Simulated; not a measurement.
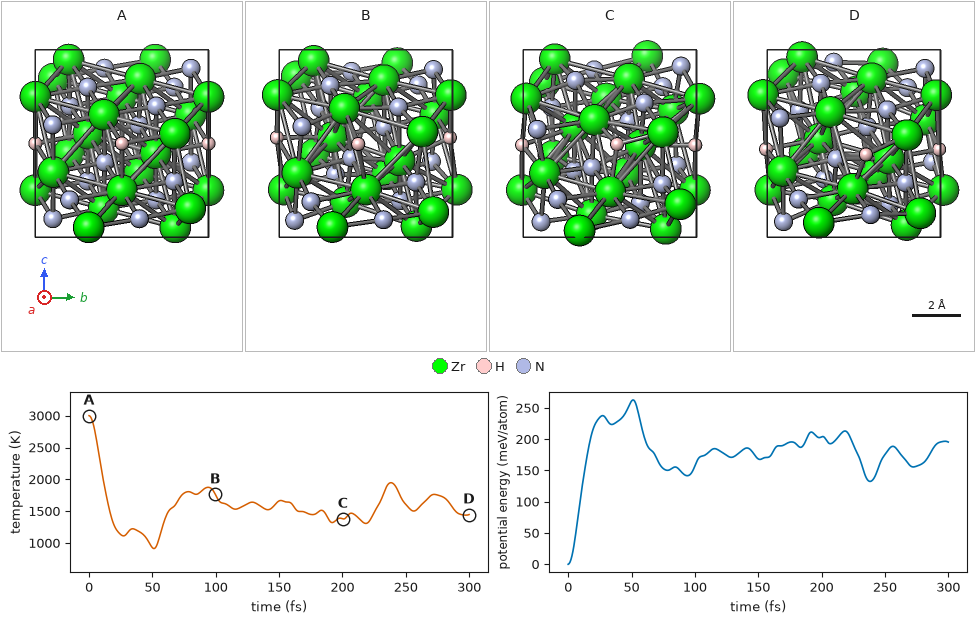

First-principles dynamics of a 38-atom cell of Zr10HN8 (set up in P-1), 300 fs long. Frames (A at 0 fs, B at 100 fs, C at 200 fs, D at 300 fs) and the history of the run. The picture is a ball-and-stick view of the simulation cell, seen along the a axis. Bonds to atoms that aren't drawn are left out.

Level of theory: DFT PBEsol, scalar-relativistic, plane waves, PAW. Settings: plane-wave cutoff 420 eV; k-point mesh 1 × 1 × 1; Fermi-Dirac smearing 0.05 eV; low-accuracy preset; constant energy (NVE); velocities drawn for 3000 K; time step 0.75 fs.

### What do the frames and curves show?

Root-mean-square distances from the starting positions over the second half, with the common drift of all atoms taken out: H 0.59 Å, N 0.24 Å, Zr 0.21 Å. Against the typical shortest distance between atoms in the first frame, about 2.3 Å these are wide excursions, but the first-neighbour bonds of the start all hold: the network flexes, or its layers or units shift against each other, without breaking. The mean temperature in the second half is 1556 K (standard deviation 157 K). The potential energy still changes at the end, so equilibrium isn't shown. The potential energy in the second half lies on average 182 meV per atom above the first frame. The total energy stays between −0.00063 and 0.18 meV per atom of its start. A straight-line fit has a slope that amounts to −8.7e−05 meV per atom over 300 fs (under 0.1 % of the mean kinetic energy), its mean offset in the second half is under 0.1 %, and the ripple about the line is under 0.1 % of the kinetic energy's fluctuation. With a drift under 2 % and a ripple under 7 %, the integration is accurate.

Limits of the set-up: the program's low-accuracy preset was used.

Cost: 21 min on 2 threads of Arm Neoverse V1, with other jobs on the host, peak memory 0.67 GiB.
